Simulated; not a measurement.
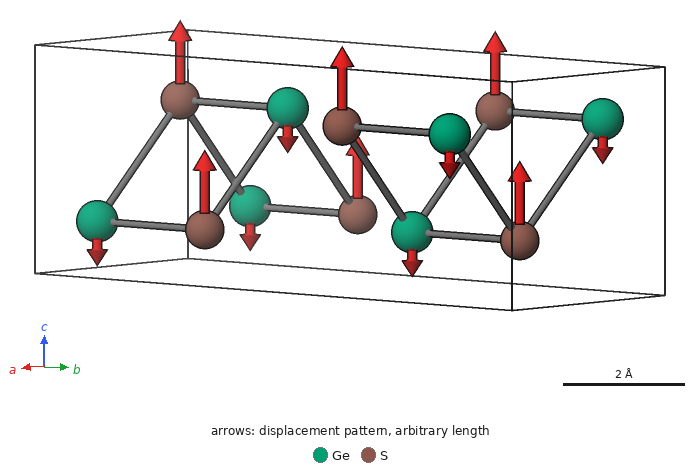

The lowest optical mode of crystalline GeS, space group Cmcm (No. 63), at the zone centre. The red arrows give the relative displacements of the atoms. A ball-and-stick model of the conventional cell (2 times the calculation's cell), seen from a free direction. Lengths and directions refer to the drawn axes.

These are results of DFT PBEsol, scalar-relativistic, plane waves, PAW, not measurements. Settings: plane-wave cutoff 420 eV; k-point mesh 10 × 10 × 10; occupations gaussian; smearing width 0.03 eV; no spin polarisation.

Frequencies are those without the non-analytic (LO–TO) term.

> Is the structure stable against all modes at this point?

No. This is the B₁u mode at 129i cm⁻¹, the lowest optical level, infrared-active by symmetry. The S sublattice moves against the Ge sublattice, along c; the kinetic energy is shared as S 69 %, Ge 31 %. The frequency is imaginary, so the structure is unstable against this distortion. Freezing in the drawn pattern lowers the space group from Cmcm to Cmc2₁ (No. 36). In all, 3 levels are unstable: B₁u 129i cm⁻¹, B₃u 113i cm⁻¹, B₁g 31i cm⁻¹.

The PBEsol phonon run behind this needed 5.7 min of wall time on 2 threads of Intel Xeon Platinum 8259CL (Skylake/Cascade Lake), with a peak memory of 0.75 GiB. Command: `dft run input.yaml --threads 2 --pin off --max-ram 5120MiB --backend cpu --events-out ev --progress --plain --runs-dir out`. The host was shared with other jobs. The program was a development build.
